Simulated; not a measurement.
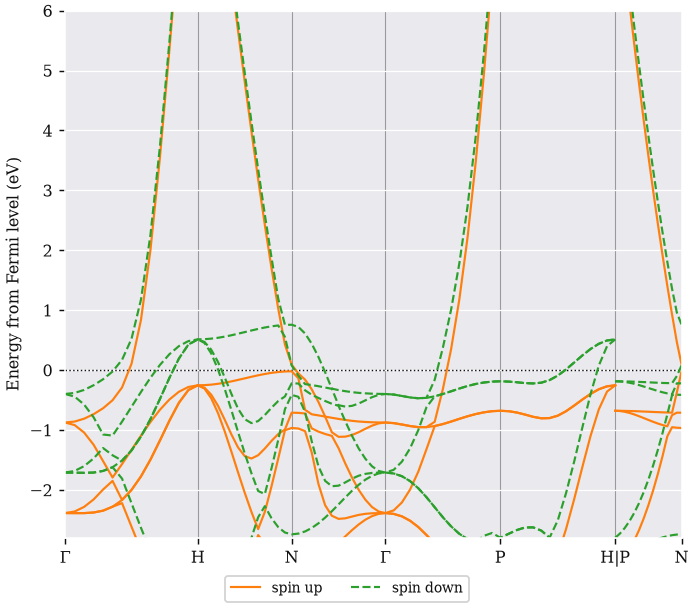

Band structure. Energies are counted from the Fermi level.

### Which of these calculations gave it?
A. bcc Ni, space group Im-3m (No. 229), 1 atom in the primitive cell (cubic a = 2.767 Å); PBEsol
B. fcc Zn, space group Fm-3m (No. 225), 1 atom in the primitive cell (cubic a = 3.930 Å); r2SCAN
C. fluorite-type TiI₂, space group Fm-3m (No. 225), 3 atoms in the primitive cell (cubic a = 7.334 Å); PBE
D. CsCl-type TiAl, space group Pm-3m, 2 atoms in the cell (cubic a = 3.179 Å); PBEsol

A. A metal: bands cross the Fermi level along this path. A body-centred cubic lattice: the path Γ–H–N–Γ–P–H|P–N runs through the special points of its Brillouin zone.

PBEsol, built-in PAW, collinear spin, ferromagnetic start, no spin-orbit coupling, 8×8×8 k mesh, 420 eV cutoff, Fermi-Dirac smearing of 0.05 eV.

The run ends ferromagnetic, with 0.55 μB a cell. The k mesh is coarse (spacing up to 0.40 Å⁻¹), so the values aren't converged. The PAW data sets were made with another functional. This isn't the form of Ni at room conditions, which is fcc.

Wall time of the runs: PBEsol band structure (2 runs), 1.1 to 2.6 s each; r2SCAN band structure, 2.6 s; PBE band structure (3 atoms), 5 s. They ran on 2 threads of various Arm Neoverse processors. This isn't a like-for-like benchmark. The hosts were shared, and the program was a development build.
